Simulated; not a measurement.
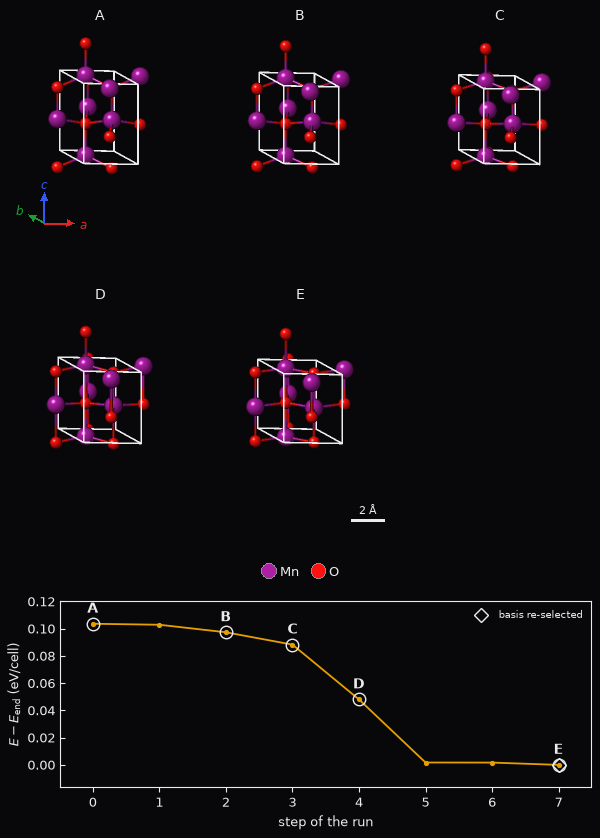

Frames of a relaxation of a crystal of MnO (set up in P6_3mc), marked on the history of the run. The picture is a ball-and-stick view of the cell of the calculation, seen from a free direction.

Case: volume × 0.94, shape and atoms relaxed.

Method: DFT r2SCAN, scalar-relativistic, plane waves, PAW. Set-up: plane-wave cutoff 500 eV; k-point mesh 12 × 12 × 8; occupations gaussian; smearing width 0.1 eV; collinear spin; cell relaxed at fixed volume; force threshold 0.01 eV/Å; at most 30 steps.

Describe the path.

Answer. Over 6 accepted moves (7 points after the start) the energy falls by 0.104 eV per cell of the calculation. The largest force component goes from 0.016 to 0.00021 eV/Å. Pressure: 8.63 GPa at the start and 1.09 GPa at the end. The SCF was repeated once at an unchanged geometry on a basis and grid sized afresh for the cell, which shifted the energy by 1.7 meV per cell of the calculation at most. The largest moves relative to the cell, 0.23 Å, are those of Mn and O atoms. By element the largest moves are Mn 0.23 Å, O 0.23 Å. The drawn cell changes at constant volume: a = b 3.377 → 3.643 Å (+7.9 %), c 5.150 → 4.427 Å (−14.0 %). Near-neighbour distances that change, for instance: Mn–O 3.100 → 2.214 Å, Mn–O 2.050 → 2.214 Å, Mn–O 2.019 → 2.103 Å. New near contacts form, among them: Mn–O (3.10 → 2.21 Å). Bond angles that change, for instance: O–Mn–O 105.1° → 90.0°, Mn–O–Mn 105.1° → 90.0°, Mn–O–Mn 113.5° → 120.0°. The space group (tolerance 0.01 Å) goes from P6_3mc (No. 186) to P6_3/mmc (No. 194). The run may lie on a higher electronic state than the lowest, so the end point isn't shown to be the ground-state structure. Energy changes below include the shifts from bases selected anew. From step 0 to 2: Mn and O atoms move most (0.04 Å), energy −6.3 meV per cell of the calculation. From step 2 to 3: Mn and O atoms move most (0.05 Å), energy −9.1 meV per cell of the calculation. From step 3 to 4: Mn and O atoms move most (0.07 Å), energy −40.3 meV per cell of the calculation. From step 4 to 7: Mn and O atoms move most (0.08 Å), energy −48.1 meV per cell of the calculation.

```csv
step,"E − E(0), meV/atom","largest force component, eV/Å","pressure, GPa",note
0,0.00,0.0164,8.63,
1,-0.18,0.0287,8.55,
2,-1.57,0.0756,7.44,
3,-3.83,0.1112,5.50,
4,-13.90,0.2026,2.48,
5,-25.48,0.0108,1.05,
6,-25.49,0.0002,1.05,
7,-25.91,0.0002,1.09,"same geometry, new basis"
```

Time and hardware: the r2SCAN fixed-volume relaxation behind this (4 atoms in its input) took 3.8 min of wall time on one thread of AMD EPYC 9R45 (Zen 5), with a peak memory of 0.73 GiB. Launch command: `dft run input.yaml --threads 1 --pin off --max-ram 2560MiB --backend cpu --events-out ev --progress --plain --runs-dir out`. The host was shared, so the time is rough. The program was a development build.
